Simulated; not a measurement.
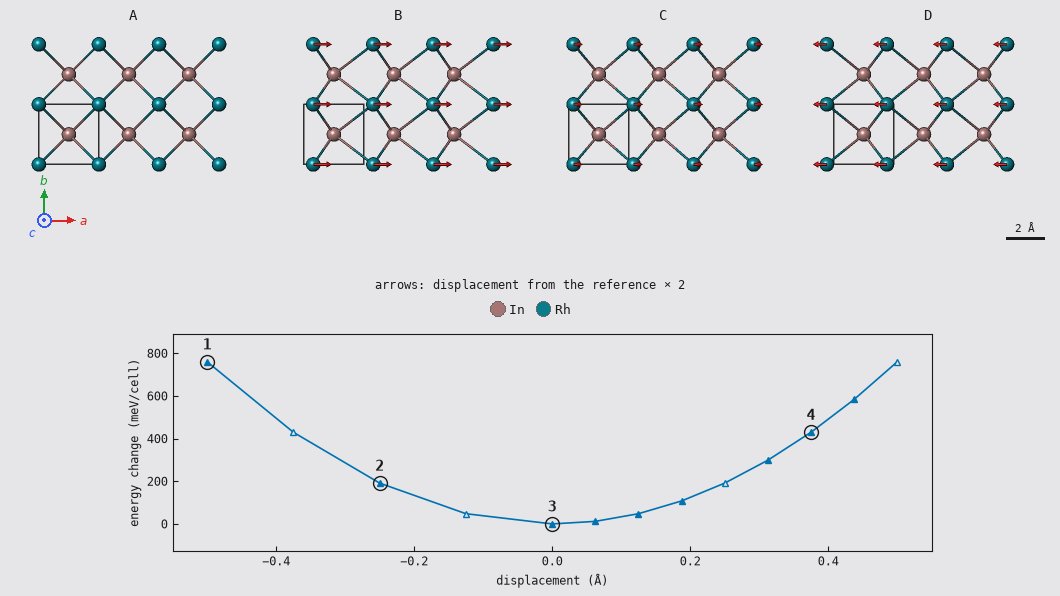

A scan of crystalline InRh (Pm-3m): the whole Rh sublattice is shifted rigidly, towards the nearest copy of atom 2 (Rh) at 3.196 Å, all else fixed. The frames are shuffled; the numbered points of the plot belong to them. Hollow markers are points alike by symmetry, not computed again. The picture is a ball-and-stick view of the cell of the calculation, repeated 3 × 2 × 2 with one cell outlined, seen along the c axis. Red arrows: displacements from the reference.

Method: DFT PBEsol, scalar-relativistic, plane waves, PAW. Settings: plane-wave cutoff 420 eV; k-point mesh 16 × 16 × 16; occupations gaussian; smearing width 0.15 eV; no spin polarisation. Energies (free energies at the smearing named) are counted from the cell as listed in its source, which wasn't relaxed.

Which frame belongs to which numbered point?

Answer. Point 1 is frame B (the displacement −0.50 Å, 760 meV/cell); 2 is frame C (the displacement −0.25 Å, 191 meV/cell); 3 is frame A (the displacement 0.00 Å, 0 meV/cell); 4 is frame D (the displacement 0.375 Å, 430 meV/cell). The lowest computed point lies at the displacement 0.00 Å (0 meV/cell). The curvature at zero is about 6.1 eV/Å² per cell. The well is symmetric. At the highest point the shortest interatomic distance is 2.51 Å, against 2.77 Å in the reference. The distortion takes the space group from Pm-3m to P4mm.

Timing: 9 of the runs behind this (PBEsol single point; inputs of 2 atoms) took 5.3 to 26 s of wall time each (median 18 s), on one thread of Arm Neoverse V1 or Arm Neoverse V2. Launch command: `dft run input.yaml --threads 1 --pin off --max-ram 2560MiB --backend cpu --events-out ev --progress --plain --runs-dir out`. The hosts were shared with other jobs. The program was a development build.
